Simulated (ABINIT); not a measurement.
**Phonon calculation, with input and output: LaAg (part 1 of 2)**

The run: phonon calculation of LaAg (Pm-3m, 2 atoms in the cell). Method and program: Kohn-Sham DFT of a periodic cell, PBEsol, spin-orbit coupling, JTH PAW PBE v2.0, no spin polarisation (ABINIT 10.8.3).

The structure derives from an entry of the Crystallography Open Database. Some settings of this run were made unusual or wrong on purpose. The geometry was changed: volume scaled by 1.04.

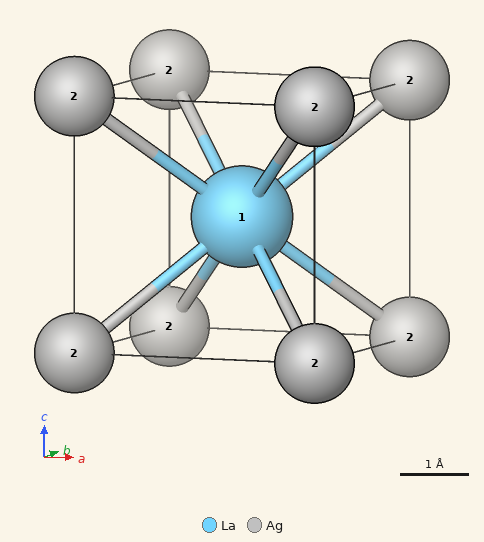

**Figure 1.** The structure as given in the input (ball-and-stick view of the cell of the calculation, seen slightly off an axis; atoms are numbered from 1 in the order of the input). An atom can appear more than once, as a periodic image. Near neighbours in the periodic cell (some may lie outside the picture): La has 8 Ag at 3.30 Å; Ag has 8 La at 3.30 Å.

## The input
```
# Datasets
ndtset 2

# Pseudopotentials
pp_dirpath "./"
pseudos "La.GGA_PBE-JTH.xml, Ag.GGA_PBE-JTH.xml"

# Structure
acell 3.8094793584 3.8094793584 3.8094793584 Angstrom
rprim
     1.0000000000     0.0000000000     0.0000000000
     0.0000000000     1.0000000000     0.0000000000
     0.0000000000     0.0000000000     1.0000000000
ntypat 2
znucl 57 47
natom 2
typat 1 2
chkprim 0
chksymtnons 0
tolsym 1.0e-6
xred
            1/2            1/2            1/2
            0.0            0.0            0.0

# Plane-wave basis
ecut 15.0
pawecutdg 30.0
pawxcdev 0

# k points
ngkpt 2 2 2
nshiftk 1
shiftk 0.0 0.0 0.0

# Exchange and correlation
ixc -116133

# Bands and occupations
nband 40
occopt 7
tsmear 0.00499791

# Spin
nspinor 2
nspden 1
pawspnorb 1

# SCF cycle
nstep 75

# Output
prteig 0
prtebands 0
prtwf 0
prtden 0
prtpot 0

# Dataset 1: ground state
kptopt1 4
tolvrs1 1.0e-11
prtwf1 1
tolwfr1 1.0e-14
nbdbuf1 4
nline1 6

# Dataset 2: response at q = 0 to atomic displacements
rfphon2 1
rfatpol2 1 2
rfdir2 1 1 1
getwfk2 1
kptopt2 3
nqpt2 1
qpt2 0.0 0.0 0.0
tolvrs2 1.0e-8
```

## File mrgddb.in
```
merged_DDB
LaAg
2
runo_DS1_DDB
runo_DS2_DDB
```

## File anaddb.abi
```
ddb_filepath "merged_DDB"
output_file "anaddb.abo"
outdata_prefix "ana"
asr 1
chneut 0
dipdip 0
dieflag 0
enunit 0
eivec 1
nph1l 1
qph1l 0.0 0.0 0.0 1.0
```

Command:
```bash
abinit run.abi > log 2>&1
mrgddb < mrgddb.in > mrgddb.log 2>&1
anaddb anaddb.abi > anaddb.log 2>&1
```

## The program's output
```
.Version 10.8.3 of ABINIT
 DATASET    1 : space group P4 3 2 (#207); Bravais cP (primitive cubic)
================================================================================
 Values of the parameters that define the memory need for DATASET  1.
     intxc =       0    ionmov =       0      iscf =      17    lmnmax =      32
     lnmax =       8     mgfft =      27  mpssoang =       4    mqgrid =    3001
     natom =       2  nloc_mem =       2    nspden =       1   nspinor =       2
    nsppol =       1      nsym =      24    n1xccc =       1    ntypat =       2
    occopt =       7   xclevel =       2
       mpw =        1064          nfft =       19683          nkpt =           4
 PAW method is used; the additional fine FFT grid is defined by:
   mgfftf=        36    nfftf =     46656
================================================================================
================================================================================

 DATASET    2 : space group P4 3 2 (#207); Bravais cP (primitive cubic)
================================================================================
 Values of the parameters that define the memory need for DATASET  2 (RF).
     intxc =       0      iscf =       7    lmnmax =      32     lnmax =       8
     mgfft =      27  mpssoang =       4    mqgrid =    3001     natom =       2
  nloc_mem =       2    nspden =       1   nspinor =       2    nsppol =       1
      nsym =      24    n1xccc =       1    ntypat =       2    occopt =       7
   xclevel =       2
      nfft =       19683          nkpt =           8
================================================================================
================================================================================

--------------------------------------------------------------------------------
------------- Echo of variables that govern the present computation ------------
--------------------------------------------------------------------------------
 -outvars: echo values of preprocessed input variables --------
            acell      7.1988726697E+00  7.1988726697E+00  7.1988726697E+00 Bohr
              amu      1.38905500E+02  1.07868200E+02
          chkprim           0
      chksymtnons           0
             ecut      1.50000000E+01 Hartree
           getwfk1          0
           getwfk2          1
             iscf1         17
             iscf2          7
              ixc     -116133
           jdtset        1    2
           kptopt1          4
           kptopt2          3
         kptrlatt        2    0    0      0    2    0      0    0    2
          kptrlen      1.43977453E+01
            natom           2
            nband1         40
            nband2         40
           nbdbuf           4
           ndtset           2
            ngfft          27      27      27
          ngfftdg          36      36      36
             nkpt1          4
             nkpt2          8
            nline1          6
            nline2          4
             nqpt1          0
             nqpt2          1
          nspinor           2
            nstep          75
             nsym          24
           ntypat           2
           occopt           7
        optdriver1          0
        optdriver2          1
        pawcpxocc           2
        pawecutdg      3.00000000E+01 Hartree
        pawspnorb           1
         pawxcdev           0
           prtden           0
        prtebands           0
           prteig           0
            prtwf1          1
            prtwf2          0
           rfphon1          0
           rfphon2          1
          spgroup         207
           tolsym      1.00000000E-06
           tolvrs1     1.00000000E-11
           tolvrs2     1.00000000E-08
           tolwfr1     1.00000000E-14
           tolwfr2     0.00000000E+00
           tsmear      4.99791000E-03 Hartree
            typat      1  2
           useylm           1
           xangst      1.9047396792E+00  1.9047396792E+00  1.9047396792E+00
                       0.0000000000E+00  0.0000000000E+00  0.0000000000E+00
            xcart      3.5994363348E+00  3.5994363348E+00  3.5994363348E+00
                       0.0000000000E+00  0.0000000000E+00  0.0000000000E+00
             xred      5.0000000000E-01  5.0000000000E-01  5.0000000000E-01
                       0.0000000000E+00  0.0000000000E+00  0.0000000000E+00
            znucl       57.00000   47.00000

================================================================================

 chkinp: Checking input parameters for consistency, jdtset=   1.

 chkinp: Checking input parameters for consistency, jdtset=   2.

================================================================================
== DATASET  1 ==================================================================

--- !DatasetInfo
iteration_state: {dtset: 1, }
dimensions: {natom: 2, nkpt: 4, mband: 40, nsppol: 1, nspinor: 2, nspden: 1, mpw: 1064, }
cutoff_energies: {ecut:  15.0, pawecutdg:  30.0, }
electrons: {nelect:   2.20000000E+01, charge:   0.00000000E+00, occopt:   7.00000000E+00, tsmear:   4.99791000E-03, }
meta: {optdriver: 0, ionmov: 0, optcell: 0, iscf: 17, paral_kgb: 0, }
...

 Real(R)+Recip(G) space primitive vectors, cartesian coordinates (Bohr,Bohr^-1):
 R(1)=  7.1988727  0.0000000  0.0000000  G(1)=  0.1389106  0.0000000  0.0000000
 R(2)=  0.0000000  7.1988727  0.0000000  G(2)=  0.0000000  0.1389106  0.0000000
 R(3)=  0.0000000  0.0000000  7.1988727  G(3)=  0.0000000  0.0000000  0.1389106
 Unit cell volume ucvol=  3.7307271E+02 bohr^3
 Angles (23,13,12)=  9.00000000E+01  9.00000000E+01  9.00000000E+01 degrees

 Coarse grid specifications (used for wave-functions):

 getcut: wavevector=  0.0000  0.0000  0.0000  ngfft=  27  27  27
         ecut(hartree)=     15.000   => boxcut(ratio)=   2.07156

 Fine grid specifications (used for densities):

 getcut: wavevector=  0.0000  0.0000  0.0000  ngfft=  36  36  36
         ecut(hartree)=     30.000   => boxcut(ratio)=   2.02821

--- Pseudopotential description ------------------------------------------------
- pspini: atom type   1  psp file is ./La.GGA_PBE-JTH.xml
 Pseudopotential format is: paw10
 basis_size (lnmax)=  8 (lmn_size= 32), orbitals=   0   0   1   1   2   2   3   3
 Spheres core radius: rc_sph= 2.51647158
 Shapefunction is SIN type: shapef(r)=[sin(pi*r/rshp)/(pi*r/rshp)]**2
 Radius for shape functions =  1.95079210
 Compensation charge density is not taken into account in XC energy/potential

- pspini: atom type   2  psp file is ./Ag.GGA_PBE-JTH.xml
 Pseudopotential format is: paw10
 basis_size (lnmax)=  6 (lmn_size= 18), orbitals=   0   0   1   1   2   2
 Spheres core radius: rc_sph= 2.51516130
 Shapefunction is BESSEL type: shapef(r,l)=aa(1,l)*jl(q(1,l)*r)+aa(2,l)*jl(q(2,l)*r)
 Radius for shape functions =  2.20290272
 Compensation charge density is not taken into account in XC energy/potential

   2.28775196E+03                                ecore*ucvol(ha*bohr**3)
--------------------------------------------------------------------------------

================================================================================

--- !BeginCycle
iteration_state: {dtset: 1, }
solver: {iscf: 17, nstep: 75, nline: 6, wfoptalg: 10, }
tolerances: {tolwfr: 1.00E-14, tolvrs: 1.00E-11, }
...

     iter   Etot(hartree)      deltaE(h)  residm     nres2
 ETOT  1  -70.179238362171    -7.018E+01 4.498E-01 6.970E+00
 ETOT  2  -70.343396525232    -1.642E-01 2.023E-03 3.506E+00
 ETOT  3  -70.306830087365     3.657E-02 1.816E-03 3.704E-02
 ETOT  4  -70.306857016915    -2.693E-05 2.301E-05 4.181E-03
 ETOT  5  -70.306851297603     5.719E-06 2.350E-05 6.652E-05
 ETOT  6  -70.306851372588    -7.499E-08 5.606E-06 3.026E-05
 ETOT  7  -70.306851285184     8.740E-08 3.885E-06 4.219E-06
 ETOT  8  -70.306851286363    -1.179E-09 1.064E-06 1.300E-06
 ETOT  9  -70.306851283165     3.197E-09 6.201E-07 1.756E-08
 ETOT 10  -70.306851283282    -1.168E-10 1.663E-07 7.122E-09
 ETOT 11  -70.306851283321    -3.894E-11 8.745E-08 1.360E-10
 ETOT 12  -70.306851283318     2.785E-12 2.434E-08 3.269E-12
 ETOT 13  -70.306851283319    -7.390E-13 1.205E-08 1.571E-13
 ETOT 14  -70.306851283320    -1.094E-12 3.414E-09 1.000E-14
 ETOT 15  -70.306851283320     7.105E-14 1.645E-09 1.589E-15
 ETOT 16  -70.306851283320    -8.527E-14 4.692E-10 4.262E-16
 ETOT 17  -70.306851283320     2.132E-13 2.239E-10 3.874E-17
 ETOT 18  -70.306851283319     1.464E-12 6.398E-11 1.180E-18
 ETOT 19  -70.306851283320    -1.108E-12 3.049E-11 1.231E-19
 ETOT 20  -70.306851283320    -3.411E-13 8.714E-12 9.325E-21
 ETOT 21  -70.306851283320     4.263E-14 4.165E-12 2.195E-21
 ETOT 22  -70.306851283319     7.674E-13 1.189E-12 4.857E-22
 ETOT 23  -70.306851283319     4.690E-13 5.696E-13 8.661E-23
 ETOT 24  -70.306851283318     2.274E-13 1.624E-13 2.624E-22
 ETOT 25  -70.306851283318     2.416E-13 7.708E-14 1.287E-22
 ETOT 26  -70.306851283319    -6.679E-13 2.234E-14 8.816E-23
 ETOT 27  -70.306851283319     2.984E-13 9.829E-15 1.173E-22

 At SCF step   27  max residual=  9.83E-15 < tolwfr=  1.00E-14 AND nres2   =  1.17E-22 < tolvrs=  1.00E-11 =>converged.

 Cartesian components of stress tensor (hartree/bohr^3)
  sigma(1 1)=  2.16315076E-04  sigma(3 2)=  0.00000000E+00
  sigma(2 2)=  2.16315076E-04  sigma(3 1)=  0.00000000E+00
  sigma(3 3)=  2.16315076E-04  sigma(2 1)=  0.00000000E+00

--- !ResultsGS
iteration_state: {dtset: 1, }
comment   : Summary of ground state results
lattice_vectors:
- [  7.1988727,   0.0000000,   0.0000000, ]
- [  0.0000000,   7.1988727,   0.0000000, ]
- [  0.0000000,   0.0000000,   7.1988727, ]
lattice_lengths: [   7.19887,    7.19887,    7.19887, ]
lattice_angles: [ 90.000,  90.000,  90.000, ] # degrees, (23, 13, 12)
lattice_volume:   3.7307271E+02
convergence: {deltae:  2.984E-13, res2:  1.173E-22, residm:  9.829E-15, diffor: null, }
etotal    :  -7.03068513E+01
entropy   :   0.00000000E+00
fermie    :   1.50673546E-01
cartesian_stress_tensor: # hartree/bohr^3
- [  2.16315076E-04,   0.00000000E+00,   0.00000000E+00, ]
- [  0.00000000E+00,   2.16315076E-04,   0.00000000E+00, ]
- [  0.00000000E+00,   0.00000000E+00,   2.16315076E-04, ]
pressure_GPa:  -6.3642E+00
xred      :
- [  5.0000E-01,   5.0000E-01,   5.0000E-01, La]
- [  0.0000E+00,   0.0000E+00,   0.0000E+00, Ag]
cartesian_forces: # hartree/bohr
- [ -0.00000000E+00,  -0.00000000E+00,  -0.00000000E+00, ]
- [ -0.00000000E+00,  -0.00000000E+00,  -0.00000000E+00, ]
force_length_stats: {min:   0.00000000E+00, max:   0.00000000E+00, mean:   0.00000000E+00, }
...

 Integrated electronic density in atomic spheres:
 ------------------------------------------------
 Atom  Sphere_radius  Integrated_density
    1        2.51647          7.90965093
    2        2.51516          9.81384033

================================================================================

 ----iterations are completed or convergence reached----

 Mean square residual over all n,k,spin=   43.619E-16; max=  98.286E-16
 reduced coordinates (array xred) for    2 atoms
       0.500000000000      0.500000000000      0.500000000000
       0.000000000000      0.000000000000      0.000000000000
 rms dE/dt=  0.0000E+00; max dE/dt=  0.0000E+00; dE/dt below (all hartree)
    1       0.000000000000      0.000000000000      0.000000000000
    2       0.000000000000      0.000000000000      0.000000000000

 cartesian coordinates (angstrom) at end:
    1      1.90473967920000     1.90473967920000     1.90473967920000
    2      0.00000000000000     0.00000000000000     0.00000000000000

 cartesian forces (hartree/bohr) at end:
    1     -0.00000000000000    -0.00000000000000    -0.00000000000000
    2     -0.00000000000000    -0.00000000000000    -0.00000000000000
 frms,max,avg= 0.0000000E+00 0.0000000E+00   0.000E+00  0.000E+00  0.000E+00 h/b
```

A run of the PBEsol phonon run with spin-orbit coupling behind this took 2 min of wall time on one thread of Arm Neoverse V1. The host was shared with other jobs, which can slow a run.
